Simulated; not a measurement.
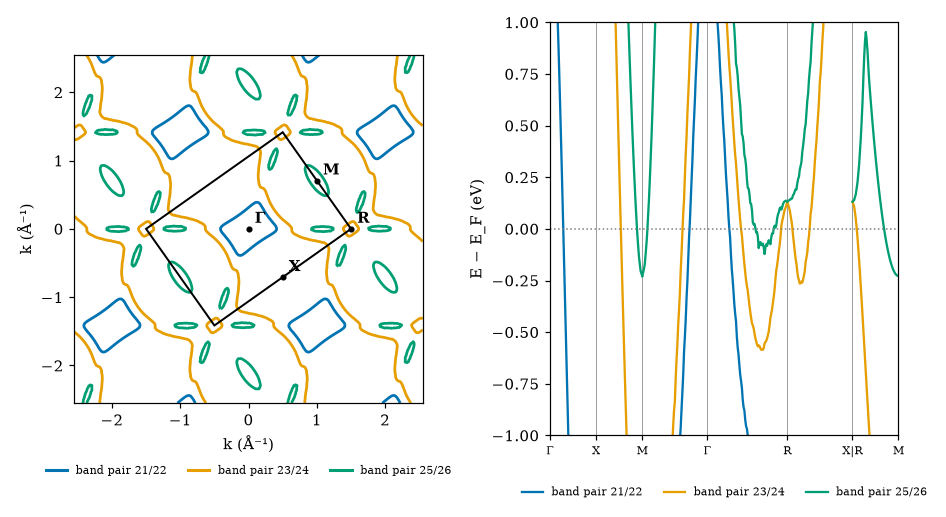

MgTl (space group Pm-3m, No. 221): cut through the Fermi surface in the plane through Γ, R and M, and the bands that cross the Fermi level.

All numbers here come from an electronic-structure code, DFT LDA, spin-orbit coupling, plane waves, PAW; levels and slopes on a dense k mesh at the converged density. Non-magnetic. With an inversion centre and no moment every band is doubly degenerate; a pair is shown and named once. Mesh 28×28×28, interpolated with the band slopes. The geometry was not relaxed.

For each band, read its level at the labelled points (eV from the Fermi level).

```
           band      Γ      R      M      X
band pair 21/22  above  below  below  below
band pair 23/24  above  +0.13  below  above
band pair 25/26  above  +0.13  −0.23  above
```

Negative values are filled states; "above" and "below" lie outside the plotted window.

Cost: the run behind this (2 atoms in its input) took 4.2 min of wall time on one thread of Arm Neoverse V1, with a peak memory of 1.1 GiB. The host was shared, so the time is rough. The program was a development build.
